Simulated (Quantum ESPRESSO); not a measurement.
## Run report: AlRu, geometry relaxation (part 2 of 2)

The same run, continued: AlRu (P4/mmm, 2 atoms in the cell); Kohn-Sham DFT of a periodic cell, PBEsol, GBRV 1.5 PBEsol, no spin polarisation (Quantum ESPRESSO 7.5); cutoff 612.26 eV, 9×9×9 k-mesh, fermi-dirac of 0.05 eV. The structure derives from an entry of the Crystallography Open Database.

Geometry of the input (Å; fractional positions):
```
2.8719  0.0000  0.0000
0.0000  2.8719  0.0000
0.0000  0.0000  2.9916
Ru 0.5000  0.5000  0.5000
Al 0.0000  0.0000  0.0000
```

### The program's output, continued
```
   -54.0420 -24.2619 -24.1168 -23.9741  11.2925  12.6886  15.0376  15.9327
    16.3644  17.4617  19.8459  25.3640  26.4355  29.8346  30.2619  32.1778

          k = 0.0000 0.3333 0.0000 (   848 PWs)   bands (ev):

   -54.0485 -24.2480 -24.0410 -23.9822   9.6744  13.6882  14.3556  16.0146
    16.5024  18.0984  20.7106  26.0171  26.7195  27.7650  31.5047  33.0357

          k = 0.0000 0.3333 0.1067 (   854 PWs)   bands (ev):

   -54.0466 -24.2449 -24.0663 -23.9800   9.8650  13.6951  14.4505  15.9065
    16.5405  17.8701  20.8567  25.1996  26.8930  28.1890  32.2699  32.4187

          k = 0.0000 0.3333 0.2133 (   854 PWs)   bands (ev):

   -54.0419 -24.2370 -24.1297 -23.9747  10.3611  13.6096  14.7920  15.7746
    16.6375  17.3582  20.9803  23.9740  26.9511  29.1152  31.3938  33.2201

          k = 0.0000 0.3333 0.3200 (   856 PWs)   bands (ev):

   -54.0365 -24.2282 -24.2012 -23.9686  10.9360  13.4620  15.2968  15.8127
    16.7195  16.8899  20.4445  23.6941  26.4020  29.7131  30.9740  33.4599

          k = 0.0000 0.3333 0.4267 (   853 PWs)   bands (ev):

   -54.0329 -24.2478 -24.2220 -23.9646  11.2908  13.4230  15.6698  15.9388
    16.5311  16.8630  19.7322  24.2719  25.4906  29.7550  30.5179  34.1958

          k = 0.0000 0.4444 0.0000 (   854 PWs)   bands (ev):

   -54.0425 -24.3182 -24.0343 -23.9758  11.0220  12.6692  14.5896  15.6303
    16.1431  18.1710  20.5743  25.2235  28.1550  29.2018  31.3587  31.7027

          k = 0.0000 0.4444 0.1067 (   847 PWs)   bands (ev):

   -54.0406 -24.3148 -24.0592 -23.9737  11.1944  12.6259  14.7034  15.6861
    16.1847  17.9484  20.5561  25.3387  27.2467  29.6932  30.4757  31.8298

          k = 0.0000 0.4444 0.2133 (   849 PWs)   bands (ev):

   -54.0359 -24.3062 -24.1220 -23.9684  11.4426  12.7585  15.0366  15.8547
    16.2929  17.4433  20.4314  25.0216  26.0492  30.0036  30.2711  32.0028

          k = 0.0000 0.4444 0.3200 (   852 PWs)   bands (ev):

   -54.0305 -24.2964 -24.1927 -23.9624  11.3506  13.4185  15.5221  16.0854
    16.4217  16.9446  20.0393  24.0419  25.3927  29.7510  30.6846  33.8831

          k = 0.0000 0.4444 0.4267 (   853 PWs)   bands (ev):

   -54.0270 -24.2900 -24.2385 -23.9584  11.1973  14.0559  15.9667  16.2526
    16.5103  16.6502  19.4926  23.6002  24.8485  29.3245  31.8412  33.0082

          k = 0.1111 0.1111 0.0000 (   854 PWs)   bands (ev):

   -54.0627 -24.0569 -24.0405 -24.0372   8.0528  13.8724  13.9331  17.4146
    17.4655  17.6348  23.6166  24.1972  24.4197  28.7098  30.5283  35.4942

          k = 0.1111 0.1111 0.1067 (   842 PWs)   bands (ev):

   -54.0608 -24.0829 -24.0381 -24.0349   8.2848  13.9535  14.0076  17.1262
    17.3296  17.5197  23.4060  24.0437  24.5950  29.7594  30.0144  35.7041

          k = 0.1111 0.1111 0.2133 (   844 PWs)   bands (ev):

   -54.0559 -24.1483 -24.0321 -24.0291   8.9486  14.0024  14.2116  16.6474
    16.6743  17.6079  21.7786  24.9686  25.4920  29.0540  31.5478  33.8666

          k = 0.1111 0.1111 0.3200 (   841 PWs)   bands (ev):

   -54.0504 -24.2219 -24.0253 -24.0226   9.9564  13.5186  14.4885  16.0324
    16.5315  17.7086  20.5073  25.6377  26.6334  28.6482  31.5428  33.0384

          k = 0.1111 0.1111 0.4267 (   850 PWs)   bands (ev):

   -54.0468 -24.2695 -24.0209 -24.0182  11.1744  12.4683  14.7367  15.6045
    16.6628  17.7760  19.8959  25.6693  27.9619  29.1086  29.6103  32.6596

          k = 0.1111 0.2222 0.0000 (   848 PWs)   bands (ev):

   -54.0546 -24.1353 -24.0478 -24.0297   8.7799  14.0592  14.1840  16.7402
    16.7837  17.6639  22.0048  24.9822  25.6884  27.8037  31.8136  34.9243

          k = 0.1111 0.2222 0.1067 (   849 PWs)   bands (ev):

   -54.0527 -24.1327 -24.0734 -24.0274   8.9942  14.1974  14.2130  16.4569
    16.8180  17.3899  22.3505  24.5274  25.3388  28.7977  31.6819  34.0045

          k = 0.1111 0.2222 0.2133 (   847 PWs)   bands (ev):

   -54.0479 -24.1385 -24.1251 -24.0217   9.5961  14.1763  14.4998  15.9961
    16.7551  16.9964  22.3085  23.7165  26.0851  29.2908  32.2467  32.6245

          k = 0.1111 0.2222 0.3200 (   845 PWs)   bands (ev):

   -54.0424 -24.2104 -24.1180 -24.0151  10.4694  13.6950  14.7704  15.7265
    16.6472  17.0847  20.9542  24.5912  26.7519  28.5949  31.2005  33.3078

          k = 0.1111 0.2222 0.4267 (   854 PWs)   bands (ev):

   -54.0389 -24.2572 -24.1130 -24.0108  11.3915  12.9100  15.0227  15.3517
    17.0745  17.1669  19.9945  25.5603  26.8266  27.9349  30.4809  32.3953

          k = 0.1111 0.3333 0.0000 (   844 PWs)   bands (ev):

   -54.0454 -24.2435 -24.0376 -24.0195   9.8844  13.7291  14.4944  16.0688
    16.3241  17.7805  20.8511  25.7770  27.1324  27.2275  32.4708  32.8379

          k = 0.1111 0.3333 0.1067 (   849 PWs)   bands (ev):

   -54.0435 -24.2404 -24.0627 -24.0172  10.0658  13.7987  14.5352  15.8285
    16.5041  17.5233  21.0641  25.4925  26.3402  28.2214  31.4253  33.2536

          k = 0.1111 0.3333 0.2133 (   854 PWs)   bands (ev):

   -54.0388 -24.2326 -24.1258 -24.0115  10.5340  13.8146  14.7193  15.6789
    16.6890  17.0166  21.3722  24.2113  26.7383  28.4051  31.0642  33.3831

          k = 0.1111 0.3333 0.3200 (   853 PWs)   bands (ev):

   -54.0333 -24.2238 -24.1969 -24.0051  11.0725  13.6728  14.9595  15.6943
    16.8060  16.9270  20.9280  23.7966  26.6986  27.7476  32.0159  32.9934

          k = 0.1111 0.3333 0.4267 (   851 PWs)   bands (ev):

   -54.0298 -24.2432 -24.2177 -24.0009  11.4069  13.6302  14.9849  15.5776
    16.9974  17.4085  19.9639  24.4284  25.5404  27.9088  31.7690  32.0088

          k = 0.1111 0.4444 0.0000 (   849 PWs)   bands (ev):

   -54.0393 -24.3133 -24.0309 -24.0127  11.2172  12.6628  14.7560  15.6897
    16.1050  17.8615  20.5633  25.5067  27.9835  28.7514  30.6204  31.0727

          k = 0.1111 0.4444 0.1067 (   846 PWs)   bands (ev):

   -54.0375 -24.3100 -24.0557 -24.0105  11.3617  12.7006  14.8460  15.3567
    16.5433  17.6157  20.5910  25.6155  27.5490  28.6467  29.5263  32.3510

          k = 0.1111 0.4444 0.2133 (   849 PWs)   bands (ev):

   -54.0328 -24.3015 -24.1181 -24.0049  11.5505  12.9688  14.9295  15.3301
    17.0573  17.1327  20.5825  25.2690  26.4536  27.9487  30.2584  32.4875

          k = 0.1111 0.4444 0.3200 (   859 PWs)   bands (ev):

   -54.0274 -24.2918 -24.1885 -23.9986  11.4689  13.6232  14.9650  15.5093
    16.9647  17.4964  20.3116  24.1859  25.4183  27.9517  31.5072  32.0944

          k = 0.1111 0.4444 0.4267 (   850 PWs)   bands (ev):

   -54.0239 -24.2855 -24.2340 -23.9944  11.3313  14.2995  15.0095  15.2562
    17.5992  17.7315  19.6505  23.6510  24.5807  28.1605  31.7022  32.0908

          k = 0.2222 0.2222 0.0000 (   844 PWs)   bands (ev):

   -54.0465 -24.1288 -24.1212 -24.0390   9.4504  14.0945  14.5903  16.1983
    16.7214  17.0945  22.0117  23.9369  26.9015  27.7002  33.3303  33.4174

          k = 0.2222 0.2222 0.1067 (   849 PWs)   bands (ev):

   -54.0447 -24.1262 -24.1186 -24.0640   9.6435  14.2494  14.6038  16.2501
    16.4725  16.7887  22.5002  24.1288  25.4967  29.0414  32.5044  32.6234

          k = 0.2222 0.2222 0.2133 (   849 PWs)   bands (ev):

   -54.0399 -24.1291 -24.1176 -24.1122  10.1736  14.4589  14.6020  16.1593
    16.2266  16.3990  23.4515  23.6175  24.8352  30.7638  30.7832  31.0152

          k = 0.2222 0.2222 0.3200 (   847 PWs)   bands (ev):

   -54.0345 -24.1991 -24.1113 -24.1049  10.9058  14.0494  14.5000  15.8605
    16.5151  16.7814  21.7424  24.9029  25.3136  29.1951  29.4198  32.1545

          k = 0.2222 0.2222 0.4267 (   844 PWs)   bands (ev):

   -54.0310 -24.2453 -24.1063 -24.1001  11.5922  13.4115  14.3637  15.7523
    16.6515  17.8171  20.3003  25.7269  26.0432  28.1474  28.1491  32.3303

          k = 0.2222 0.3333 0.0000 (   846 PWs)   bands (ev):

   -54.0374 -24.2319 -24.1132 -24.0288  10.4337  13.6961  14.9505  16.0824
    16.2071  17.0977  21.0008  24.5852  27.0737  28.2860  31.4257  32.4718

          k = 0.2222 0.3333 0.1067 (   849 PWs)   bands (ev):

   -54.0355 -24.2289 -24.1107 -24.0535  10.5871  13.8622  14.8211  15.7733
    16.5401  16.8571  21.3629  24.7801  26.3684  28.3621  30.8316  32.8442

          k = 0.2222 0.3333 0.2133 (   848 PWs)   bands (ev):

   -54.0308 -24.2214 -24.1164 -24.1037  10.9760  14.1813  14.3769  15.9035
    16.3630  16.8948  22.1066  24.7180  25.2133  29.0365  29.2080  32.1923

          k = 0.2222 0.3333 0.3200 (   850 PWs)   bands (ev):

   -54.0255 -24.2128 -24.1860 -24.0968  11.4206  13.8883  14.2572  15.9651
    16.9458  17.1091  22.0464  23.8384  25.5171  27.5339  29.9896  30.8891

          k = 0.2222 0.3333 0.4267 (   849 PWs)   bands (ev):

   -54.0220 -24.2317 -24.2070 -24.0920  11.7098  13.7206  14.0133  15.9447
    17.2298  18.3530  20.5507  24.2031  25.5517  26.8323  29.4484  30.9380

          k = 0.2222 0.4444 0.0000 (   842 PWs)   bands (ev):

   -54.0314 -24.3008 -24.1056 -24.0222  11.5355  12.8332  15.2322  15.8460
    16.1105  17.1856  20.4713  25.5956  26.4568  29.4785  29.7163  31.2439

          k = 0.2222 0.4444 0.1067 (   840 PWs)   bands (ev):

   -54.0295 -24.2976 -24.1031 -24.0466  11.6194  13.0147  14.9091  15.4463
    16.9262  17.0200  20.6000  25.7642  26.7093  27.6946  29.7406  31.7861

          k = 0.2222 0.4444 0.2133 (   850 PWs)   bands (ev):

   -54.0249 -24.2894 -24.1088 -24.0963  11.7604  13.4463  14.2096  15.8182
    16.5335  17.8972  20.8484  25.5357  26.1006  27.6325  27.9906  32.2179

          k = 0.2222 0.4444 0.3200 (   851 PWs)   bands (ev):

   -54.0196 -24.2801 -24.1778 -24.0895  11.7766  13.7176  13.9572  15.9377
    17.0788  18.5536  20.9396  24.0690  25.2688  26.8625  29.1536  31.1458

          k = 0.2222 0.4444 0.4267 (   850 PWs)   bands (ev):

   -54.0161 -24.2739 -24.2228 -24.0848  11.6993  13.8039  13.9220  15.8513
    18.4943  18.9558  20.3091  23.3785  23.9481  27.1300  29.9499  30.3907

          k = 0.3333 0.3333 0.0000 (   838 PWs)   bands (ev):

   -54.0283 -24.2215 -24.2157 -24.0188  11.0843  13.5551  15.5156  16.1262
    16.3000  16.5301  20.6612  24.0732  26.6698  28.8893  30.8362  32.6789

          k = 0.3333 0.3333 0.1067 (   847 PWs)   bands (ev):

   -54.0265 -24.2185 -24.2129 -24.0432  11.2012  13.7144  15.0576  15.7515
    16.7137  16.7548  21.0926  24.1373  26.8632  27.3646  31.4477  32.7004

          k = 0.3333 0.3333 0.2133 (   845 PWs)   bands (ev):

   -54.0218 -24.2111 -24.2057 -24.1044  11.4952  13.8343  14.2998  15.9156
    17.0178  17.1196  22.1696  24.0505  25.2936  27.5546  29.8258  30.7377

          k = 0.3333 0.3333 0.3200 (   847 PWs)   bands (ev):

   -54.0165 -24.2028 -24.1975 -24.1734  11.8292  13.5870  13.6734  17.1004
    17.1941  17.4807  23.3243  23.5378  23.5555  28.2384  28.8106  28.9180

          k = 0.3333 0.3333 0.4267 (   856 PWs)   bands (ev):

   -54.0131 -24.2186 -24.1969 -24.1922  12.0450  13.3309  13.3778  17.2869
    17.5632  19.0577  21.2536  23.0124  25.0031  27.1106  28.0432  29.3739

          k = 0.3333 0.4444 0.0000 (   836 PWs)   bands (ev):

   -54.0223 -24.2866 -24.2099 -24.0123  11.4997  13.5087  15.8697  16.0347
    16.2570  16.5436  20.1788  24.5553  25.8063  28.8643  30.2706  33.3156

          k = 0.3333 0.4444 0.1067 (   842 PWs)   bands (ev):

   -54.0205 -24.2835 -24.2071 -24.0364  11.5969  13.6669  14.9112  15.6609
    16.8376  17.3806  20.3998  24.6260  25.7242  27.5927  31.0739  31.4590

          k = 0.3333 0.4444 0.2133 (   849 PWs)   bands (ev):

   -54.0159 -24.2756 -24.2000 -24.0971  11.8458  13.6849  13.9533  15.9315
    17.1811  18.4976  20.9629  24.1384  25.5020  26.9278  28.9244  30.8261

          k = 0.3333 0.4444 0.3200 (   852 PWs)   bands (ev):

   -54.0107 -24.2667 -24.1919 -24.1654  12.1039  13.2442  13.4221  17.2082
    17.4638  19.3228  21.6086  22.9485  24.7325  27.2212  27.6876  29.5617

          k = 0.3333 0.4444 0.4267 (   855 PWs)   bands (ev):

   -54.0072 -24.2608 -24.2099 -24.1865  12.1806  13.0626  13.1435  17.5199
    18.8621  20.0154  21.4464  22.0837  23.6809  26.9074  28.2723  28.7239

          k = 0.4444 0.4444 0.0000 (   844 PWs)   bands (ev):

   -54.0164 -24.2777 -24.2768 -24.0058  11.3576  14.1921  16.1536  16.1860
    16.3193  16.4164  19.8054  24.1031  25.1625  28.3584  31.5241  32.4677

          k = 0.4444 0.4444 0.1067 (   845 PWs)   bands (ev):

   -54.0146 -24.2747 -24.2738 -24.0297  11.4719  14.3465  14.9708  15.2567
    17.5893  17.6228  19.9293  24.0825  24.7203  27.8329  31.2216  31.5819

          k = 0.4444 0.4444 0.2133 (   858 PWs)   bands (ev):

   -54.0101 -24.2670 -24.2662 -24.0898  11.7839  13.7707  13.9061  15.8385
    18.6252  18.9424  20.4791  23.3186  24.1786  27.3687  29.7169  29.9361

          k = 0.4444 0.4444 0.3200 (   862 PWs)   bands (ev):

   -54.0049 -24.2583 -24.2575 -24.1576  12.1891  13.0736  13.1478  17.3547
    19.0675  20.0886  21.5896  22.0022  23.6789  27.2100  28.2735  28.3470

          k = 0.4444 0.4444 0.4267 (   866 PWs)   bands (ev):

   -54.0015 -24.2525 -24.2518 -24.2015  12.4956  12.6949  12.7543  18.9282
    19.2013  20.9929  21.2006  22.3828  22.6422  27.0239  27.2083  27.7756

     the Fermi energy is    17.6717 ev

!    total energy              =    -200.99541264 Ry
     estimated scf accuracy    <          5.3E-11 Ry
     smearing contrib. (-TS)   =      -0.00091950 Ry
     internal energy E=F+TS    =    -200.99449314 Ry

     The total energy is F=E-TS. E is the sum of the following terms:
     one-electron contribution =     -63.32428297 Ry
     hartree contribution      =      43.30810823 Ry
     xc contribution           =     -30.36740616 Ry
     ewald contribution        =    -150.61091224 Ry

     convergence has been achieved in  11 iterations

     negative rho (up, down):  6.869E-02 0.000E+00

     Forces acting on atoms (cartesian axes, Ry/au):

     atom    1 type  1   force =     0.00000000    0.00000000    0.00000000
     atom    2 type  2   force =     0.00000000    0.00000000    0.00000000

     Total force =     0.000000     Total SCF correction =     0.000000

     Computing stress (Cartesian axis) and pressure

     negative rho (up, down):  6.869E-02 0.000E+00
          total   stress  (Ry/bohr**3)                   (kbar)     P=      168.32
   0.00133493   0.00000000   0.00000000          196.37        0.00        0.00
   0.00000000   0.00133493   0.00000000            0.00      196.37        0.00
   0.00000000   0.00000000   0.00076283            0.00        0.00      112.22

     BFGS Geometry Optimization
     Energy error            =      0.0E+00 Ry
     Gradient error          =      0.0E+00 Ry/Bohr

     bfgs converged in   1 scf cycles and   0 bfgs steps
     (criteria: energy <  1.0E-05 Ry, force <  4.0E-04 Ry/Bohr)

     End of BFGS Geometry Optimization

     Final energy             =    -200.9954126364 Ry
Begin final coordinates

ATOMIC_POSITIONS (bohr)
Ru               2.7135862437        2.7135862437        2.8266523372
Al               0.0000000000        0.0000000000        0.0000000000
End final coordinates

=------------------------------------------------------------------------------=
   JOB DONE.
=------------------------------------------------------------------------------=
```

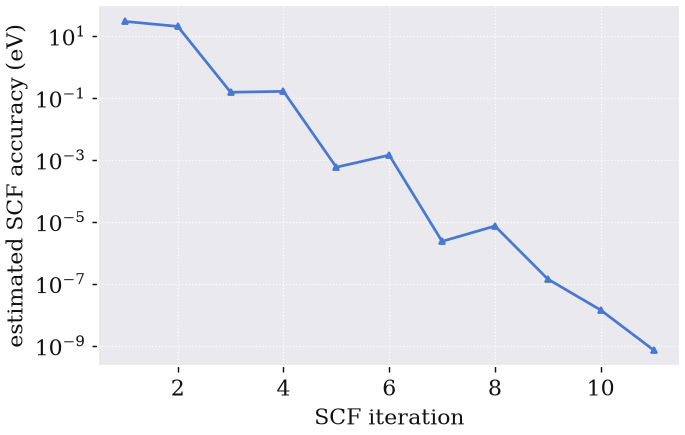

Fig. 1: Convergence of the self-consistent field: estimated SCF accuracy against the iteration. The field takes 11 iterations in all.

### Results in brief

- outcome: converged
- space group (tolerance 0.01 Å): P4/mmm (123)
- electrons treated: 19
- free energy: −2734.6819 eV
- Fermi energy: 17.672 eV
- gap on the k-point mesh: none (metallic)
- pressure: 16.83 GPa
- final volume: 24.67 Å³
- largest force (length of the vector): under 0.001 eV/Å
- hardware: 2 threads of Arm Neoverse V2, 24 GiB of memory available, shared host
- wall time: 7.5 s (CPU time 15 s)
- peak memory: 0.16 GiB

Notes on the run: negative rho. The cell is under a pressure of 16.8 GPa at this level, so it is not at its equilibrium volume.
